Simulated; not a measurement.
**Geometry relaxation of Ge5H2 (part 3 of 3)**

Continued. System: Ge5H2 (slab, 28 atoms in the cell). Method: DFT LDA, scalar-relativistic, plane waves, PAW, no spin polarisation; cutoff 420 eV, 3×3×1 k-mesh, Gaussian smearing of 0.05 eV. The structure derives from an entry of the Crystallography Open Database. The input holds or restrains some coordinates.

## Output, continued
```
  k-point 3: bands = ["-24.9751", "-24.9364", "-24.9053", "-24.8925", "-24.8795", "-24.8637", "-24.8497", "-24.8127", "-24.8064", "-24.7726", "-24.6192", "-24.6124", "-24.5899", "-24.5891", "-24.5835", "-24.5826", "-24.5667", "-24.5647", "-24.5560", "-24.5467", "-24.5202", "-24.5117", "-24.5104", "-24.5063", "-24.4983", "-24.4928", "-24.4891", "-24.4828", "-24.4640", "-24.4533", "-24.4483", "-24.4429", "-24.4336", "-24.4267", "-24.4215", "-24.4170", "-24.4078", "-24.4047", "-24.4034", "-24.3990",
      "-24.3944", "-24.3797", "-24.3749", "-24.3706", "-24.3614", "-24.3531", "-24.3508", "-24.3483", "-24.3390", "-24.3338", "-24.3288", "-24.3146", "-24.3124", "-24.3020", "-24.2907", "-24.2813", "-24.2811", "-24.2610", "-24.2480", "-24.2208", "-24.2076", "-24.2054", "-24.2001", "-24.1936", "-24.1884", "-24.1796", "-24.1789", "-24.1711", "-24.1678", "-24.1564", "-24.1557", "-24.1536", "-24.1474", "-24.1460", "-24.1450", "-24.1440", "-24.1423", "-24.1399", "-24.1379", "-24.1345",
      "-24.1233", "-24.1198", "-24.1111", "-24.1071", "-24.0983", "-24.0961", "-24.0914", "-24.0779", "-24.0603", "-24.0476", "-23.9297", "-23.9233", "-23.9080", "-23.8750", "-23.8659", "-23.8628", "-23.8503", "-23.8474", "-23.8071", "-23.7956", "-12.0648", "-11.3581", "-11.1396", "-10.6335", "-10.5479", "-10.1602", "-9.9136", "-9.5322", "-9.0783", "-8.8346", "-8.7757", "-8.3221", "-7.6526", "-7.0725", "-7.0132", "-6.5700", "-6.2681", "-5.7750", "-5.5902", "-4.8781",
      "-4.6440", "-4.5618", "-3.9829", "-3.8335", "-3.5017", "-3.4663", "-3.2294", "-3.1448", "-3.1248", "-2.9330", "-2.8025", "-2.4832", "-2.3922", "-2.1647", "-2.0253", "-1.9191", "-1.8691", "-1.6046", "-1.4123", "-1.2529", "-1.1384", "-0.8822", "-0.7700", "-0.1298", "0.9305", "1.3474", "1.6355", "1.8146", "2.0529", "2.4664", "2.6432", "2.6611", "2.9092", "2.9341", "3.0876", "3.1534", "3.3512", "3.4269", "3.5486", "3.6468",
      "3.6961", "3.8049", "4.0514", "4.2361", "4.3673", "4.4029", "4.4733", "4.7027", "4.8466", "4.8847", "4.9225", "5.1941", "5.3408"]
--- Relaxed structure (4 steps of the walk, 4 accepted, 0 SCFs on fresh bases) ---
  F+E_penalty+E_count = -84431.78182689 eV   max|allowed force component| = 8.035e-3 eV/Å
  atoms:
    - { symbol: Ge, position: [0.5, 0.5, 0.253192968] }
    - { symbol: Ge, position: [0.5, 0.0, 0.253192968] }
    - { symbol: Ge, position: [0.0, 0.5, 0.253192968] }
    - { symbol: Ge, position: [0.0, 0.0, 0.253192968] }
    - { symbol: Ge, position: [0.7500000000000001, 0.5, 0.325720406] }
    - { symbol: Ge, position: [0.7500000000000001, 0.0, 0.325720406] }
    - { symbol: Ge, position: [0.25, 0.5, 0.325720406] }
    - { symbol: Ge, position: [0.25, 0.0, 0.325720406] }
    - { symbol: Ge, position: [0.7434826887984219, 0.7488853010164748, 0.399346195969347] }
    - { symbol: Ge, position: [0.7434826887984219, 0.25111469898352545, 0.399346195969347] }
    - { symbol: Ge, position: [0.2631163287832317, 0.7478700816353779, 0.39422368557851667] }
    - { symbol: Ge, position: [0.2631163287832317, 0.2521299183646221, 0.39422368557851667] }
    - { symbol: Ge, position: [-0.00048389259466327775, 0.7463831744557479, 0.47066479911128667] }
    - { symbol: Ge, position: [-0.00048389259466327775, 0.2536168255442522, 0.47066479911128667] }
    - { symbol: Ge, position: [0.49656611046441607, 0.7488527591675151, 0.4758995439524495] }
    - { symbol: Ge, position: [0.49656611046441607, 0.25114724083248513, 0.4758995439524495] }
    - { symbol: Ge, position: [0.1511702329102638, 0.0, 0.4951144324] }
    - { symbol: Ge, position: [0.15367137563495162, 0.5, 0.5062609423000001] }
    - { symbol: Ge, position: [0.4309153611422928, 0.0, 0.5478070672092448] }
    - { symbol: Ge, position: [0.4432756533193711, 0.5, 0.5517051456833161] }
    - { symbol: H, position: [0.5090621173000001, 0.6542935074, 0.20559867520000003] }
    - { symbol: H, position: [0.5090621173000001, 0.3457064926000001, 0.20559867520000003] }
    - { symbol: H, position: [0.5090621173000001, 0.1542935074, 0.20559867520000003] }
    - { symbol: H, position: [0.5090621173000001, -0.1542935074, 0.20559867520000003] }
    - { symbol: H, position: [-0.009062117300000002, 0.3457064926000001, 0.20559867520000003] }
    - { symbol: H, position: [-0.009062117300000002, 0.6542935074, 0.20559867520000003] }
    - { symbol: H, position: [-0.009062117300000002, -0.1542935074, 0.20559867520000003] }
    - { symbol: H, position: [-0.009062117300000002, 0.1542935074, 0.20559867520000003] }
```

## Trajectory as extended XYZ (Å, eV, eV/Å), 4 frames, from step=1 to step=4
```
28
Lattice="7.9505 0.0000 0.0000 0.0000 7.9505 0.0000 0.0000 0.0000 19.3783" Properties=species:S:1:pos:R:3:forces:R:3 step=1 energy=-84431.71851
Ge    3.9752    3.9752    4.9064    0.0620   0.0000   0.1931
Ge    3.9752    0.0000    4.9064    0.0896   0.0000   0.2244
Ge    0.0000    3.9752    4.9064   -0.1208   0.0000   0.2371
Ge    0.0000    0.0000    4.9064   -0.1616   0.0000   0.2485
Ge    5.9628    3.9752    6.3119   -0.0063   0.0000   0.0622
Ge    5.9628    0.0000    6.3119    0.1031   0.0000   0.3130
Ge    1.9876    3.9752    6.3119   -0.0121   0.0000  -1.1171
Ge    1.9876    0.0000    6.3119   -0.0211   0.0000  -0.5720
Ge    5.9180    5.9448    7.7573    0.0195   0.0909  -0.0685
Ge    5.9180    2.0057    7.7573    0.0195  -0.0909  -0.0685
Ge    2.0899    5.9312    7.6515    0.0814   0.1327  -0.1163
Ge    2.0899    2.0193    7.6515    0.0814  -0.1327  -0.1163
Ge    0.0226    5.8971    9.1372   -0.4398   0.3697  -0.1729
Ge    0.0226    2.0533    9.1372   -0.4398  -0.3697  -0.1729
Ge    3.9427    5.9399    9.2356    0.1090  -0.0222   0.0269
Ge    3.9427    2.0106    9.2356    0.1090   0.0222   0.0269
Ge    1.1787    0.0000    9.5945    0.1367   0.0000   0.6270
Ge    1.2180    3.9752    9.8105    0.7371   0.0000   0.6767
Ge    3.4017    0.0000   10.5963    0.0084   0.0000  -0.0210
Ge    3.5962    3.9752   10.7584   -0.4529   0.0000  -0.2892
H     4.0473    5.2019    3.9841   -0.0294  -0.0266  -0.0073
H     4.0473    2.7485    3.9841   -0.0294   0.0266  -0.0073
H     4.0473    1.2267    3.9841   -0.0425  -0.0086   0.0124
H     4.0473   -1.2267    3.9841   -0.0425   0.0086   0.0124
H    -0.0720    2.7485    3.9841    0.0499   0.0311   0.0105
H    -0.0720    5.2019    3.9841    0.0499  -0.0311   0.0105
H    -0.0720   -1.2267    3.9841    0.0702   0.0192   0.0248
H    -0.0720    1.2267    3.9841    0.0702  -0.0192   0.0248
28
Lattice="7.9505 0.0000 0.0000 0.0000 7.9505 0.0000 0.0000 0.0000 19.3783" Properties=species:S:1:pos:R:3:forces:R:3 step=2 energy=-84431.77775
Ge    3.9752    3.9752    4.9064    0.0472   0.0000   0.1766
Ge    3.9752    0.0000    4.9064    0.0625   0.0000   0.1922
Ge    0.0000    3.9752    4.9064   -0.0937   0.0000   0.2324
Ge    0.0000    0.0000    4.9064   -0.1243   0.0000   0.2409
Ge    5.9628    3.9752    6.3119   -0.0067   0.0000  -0.0574
Ge    5.9628    0.0000    6.3119    0.0500   0.0000   0.0644
Ge    1.9876    3.9752    6.3119   -0.0229   0.0000  -1.0866
Ge    1.9876    0.0000    6.3119   -0.0127   0.0000  -0.7285
Ge    5.9074    5.9565    7.7296    0.0137  -0.0248   0.0429
Ge    5.9074    1.9940    7.7296    0.0137   0.0248   0.0429
Ge    2.0932    5.9420    7.6397   -0.0122   0.0291  -0.0033
Ge    2.0932    2.0084    7.6397   -0.0122  -0.0291  -0.0033
Ge   -0.0092    5.9300    9.1110    0.0031   0.0931   0.0087
Ge   -0.0092    2.0205    9.1110    0.0031  -0.0931   0.0087
Ge    3.9524    5.9481    9.2172   -0.0403  -0.0156   0.0015
Ge    3.9524    2.0023    9.2172   -0.0403   0.0156   0.0015
Ge    1.2006    0.0000    9.5945   -0.0841   0.0000   0.5456
Ge    1.1947    3.9752    9.8105    0.1162   0.0000   0.1434
Ge    3.4239    0.0000   10.5889    0.0471   0.0000   0.0854
Ge    3.5071    3.9752   10.6888    0.0100   0.0000   0.0028
H     4.0473    5.2019    3.9841   -0.0242  -0.0272  -0.0062
H     4.0473    2.7485    3.9841   -0.0242   0.0272  -0.0062
H     4.0473    1.2267    3.9841   -0.0311  -0.0135   0.0104
H     4.0473   -1.2267    3.9841   -0.0311   0.0135   0.0104
H    -0.0720    2.7485    3.9841    0.0428   0.0338   0.0132
H    -0.0720    5.2019    3.9841    0.0428  -0.0338   0.0132
H    -0.0720   -1.2267    3.9841    0.0540   0.0226   0.0279
H    -0.0720    1.2267    3.9841    0.0540  -0.0226   0.0279
28
Lattice="7.9505 0.0000 0.0000 0.0000 7.9505 0.0000 0.0000 0.0000 19.3783" Properties=species:S:1:pos:R:3:forces:R:3 step=3 energy=-84431.78135
Ge    3.9752    3.9752    4.9064    0.0508   0.0000   0.1800
Ge    3.9752    0.0000    4.9064    0.0633   0.0000   0.1938
Ge    0.0000    3.9752    4.9064   -0.1013   0.0000   0.2336
Ge    0.0000    0.0000    4.9064   -0.1325   0.0000   0.2440
Ge    5.9628    3.9752    6.3119   -0.0024   0.0000  -0.0059
Ge    5.9628    0.0000    6.3119    0.0508   0.0000   0.1268
Ge    1.9876    3.9752    6.3119   -0.0190   0.0000  -1.0633
Ge    1.9876    0.0000    6.3119    0.0035   0.0000  -0.7518
Ge    5.9100    5.9551    7.7382    0.0051  -0.0118  -0.0035
Ge    5.9100    1.9954    7.7382    0.0051   0.0118  -0.0035
Ge    2.0939    5.9445    7.6396   -0.0008   0.0098  -0.0037
Ge    2.0939    2.0059    7.6396   -0.0008  -0.0098  -0.0037
Ge   -0.0026    5.9343    9.1167   -0.0035   0.0132   0.0151
Ge   -0.0026    2.0162    9.1167   -0.0035  -0.0132   0.0151
Ge    3.9490    5.9499    9.2236   -0.0008   0.0047  -0.0098
Ge    3.9490    2.0005    9.2236   -0.0008  -0.0047  -0.0098
Ge    1.2069    0.0000    9.5945   -0.0405   0.0000   0.6040
Ge    1.2161    3.9752    9.8105    0.0229   0.0000   0.1360
Ge    3.4292    0.0000   10.6086    0.0114   0.0000   0.0294
Ge    3.5195    3.9752   10.6960   -0.0003   0.0000  -0.0100
H     4.0473    5.2019    3.9841   -0.0252  -0.0263  -0.0054
H     4.0473    2.7485    3.9841   -0.0252   0.0263  -0.0054
H     4.0473    1.2267    3.9841   -0.0306  -0.0139   0.0092
H     4.0473   -1.2267    3.9841   -0.0306   0.0139   0.0092
H    -0.0720    2.7485    3.9841    0.0453   0.0328   0.0131
H    -0.0720    5.2019    3.9841    0.0453  -0.0328   0.0131
H    -0.0720   -1.2267    3.9841    0.0570   0.0219   0.0273
H    -0.0720    1.2267    3.9841    0.0570  -0.0219   0.0273
28
Lattice="7.9505 0.0000 0.0000 0.0000 7.9505 0.0000 0.0000 0.0000 19.3783" Properties=species:S:1:pos:R:3:forces:R:3 step=4 energy=-84431.78183
Ge    3.9752    3.9752    4.9064    0.0531   0.0000   0.1815
Ge    3.9752    0.0000    4.9064    0.0635   0.0000   0.1956
Ge    0.0000    3.9752    4.9064   -0.1015   0.0000   0.2322
Ge    0.0000    0.0000    4.9064   -0.1333   0.0000   0.2425
Ge    5.9628    3.9752    6.3119   -0.0021   0.0000  -0.0074
Ge    5.9628    0.0000    6.3119    0.0577   0.0000   0.1346
Ge    1.9876    3.9752    6.3119   -0.0240   0.0000  -1.0517
Ge    1.9876    0.0000    6.3119   -0.0021   0.0000  -0.7666
Ge    5.9110    5.9540    7.7386   -0.0020   0.0015  -0.0043
Ge    5.9110    1.9965    7.7386   -0.0020  -0.0015  -0.0043
Ge    2.0919    5.9459    7.6394    0.0009   0.0026   0.0042
Ge    2.0919    2.0045    7.6394    0.0009  -0.0026   0.0042
Ge   -0.0038    5.9341    9.1207   -0.0049  -0.0063   0.0051
Ge   -0.0038    2.0164    9.1207   -0.0049   0.0063   0.0051
Ge    3.9479    5.9537    9.2221    0.0002   0.0030  -0.0004
Ge    3.9479    1.9967    9.2221    0.0002  -0.0030  -0.0004
Ge    1.2019    0.0000    9.5945   -0.0019   0.0000   0.6191
Ge    1.2218    3.9752    9.8105    0.0079   0.0000   0.1316
Ge    3.4260    0.0000   10.6155    0.0040   0.0000   0.0005
Ge    3.5242    3.9752   10.6911   -0.0010   0.0000  -0.0080
H     4.0473    5.2019    3.9841   -0.0262  -0.0259  -0.0047
H     4.0473    2.7485    3.9841   -0.0262   0.0259  -0.0047
H     4.0473    1.2267    3.9841   -0.0305  -0.0140   0.0089
H     4.0473   -1.2267    3.9841   -0.0305   0.0140   0.0089
H    -0.0720    2.7485    3.9841    0.0453   0.0325   0.0136
H    -0.0720    5.2019    3.9841    0.0453  -0.0325   0.0136
H    -0.0720   -1.2267    3.9841    0.0571   0.0225   0.0261
H    -0.0720    1.2267    3.9841    0.0571  -0.0225   0.0261
```

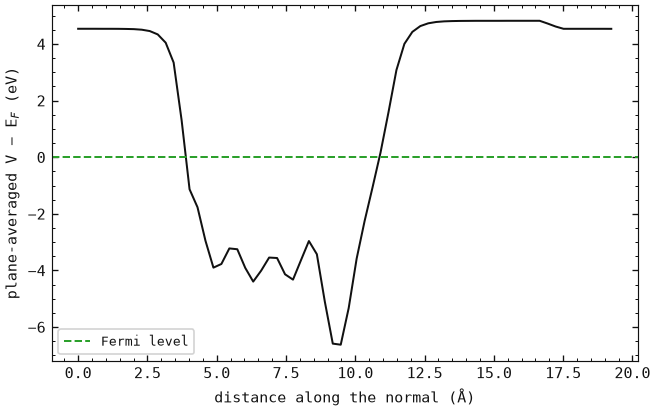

Figure 1. Plane average of the electrostatic potential energy of an electron across the cell, from the Fermi level. The vacuum level lies 4.82 eV above the Fermi level on the upper side and 4.54 eV on the lower.

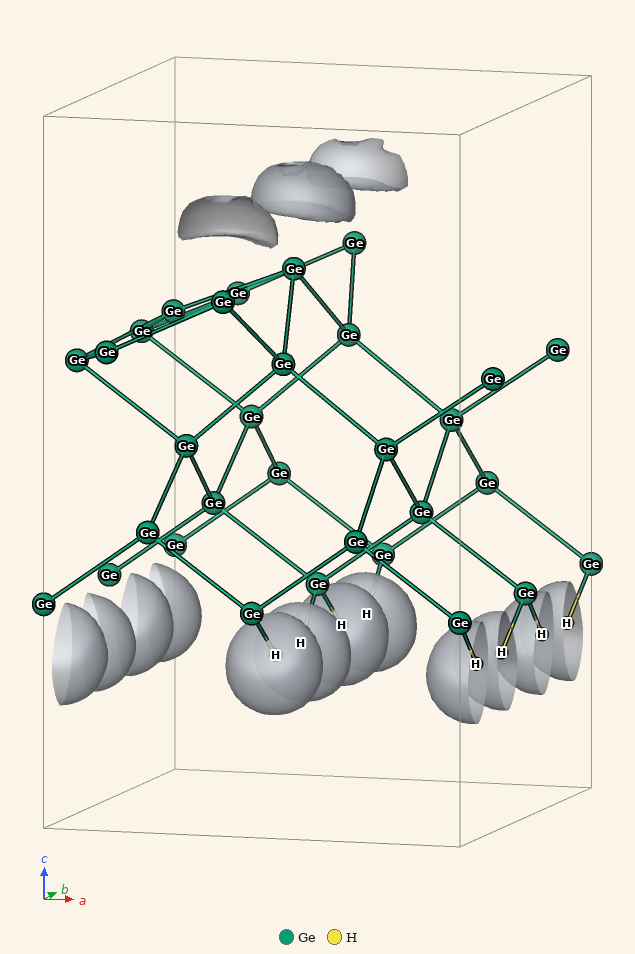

Figure 2. Isosurface of the ELF at 0.8 (grey), seen slightly off an axis. Core shells and regions of very low density are left out. Sticks mark near contacts. Along the contacts the grid gives the following. Ge–H (1.54 Å): the ELF climbs to about 1 towards the hydrogen, as it does in any bond to H. The fields are those of the smooth PAW valence density.

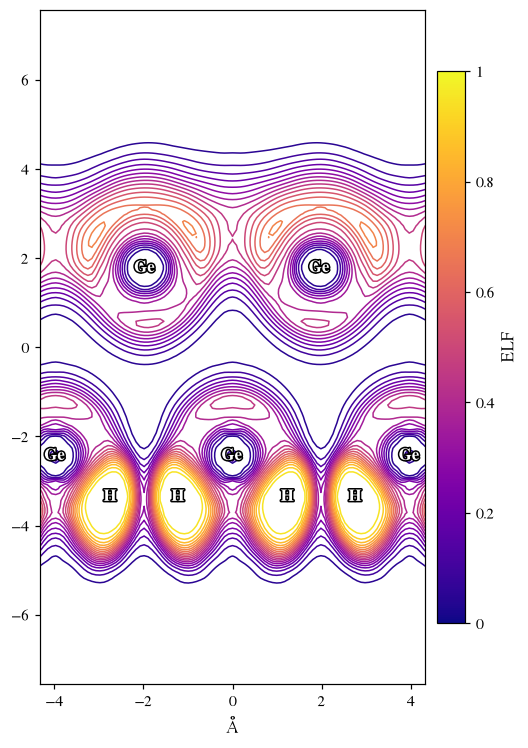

Figure 3. ELF on the (100) plane of the calculation cell, a cut from vacuum to vacuum. Ge–H (1.54 Å): the ELF climbs to about 1 towards the hydrogen.

The LDA relaxation behind this (28 atoms in its input) took 59 s (wall time) on 4 threads of Intel Xeon 6975P-C (Granite Rapids), with a peak memory of 3.3 GiB. Command: `dft run input.yaml --threads 4 --pin off --max-ram 12288MiB --backend cpu --events-out ev --progress --plain --runs-dir out`. The host was shared with other jobs. The program was a development build.
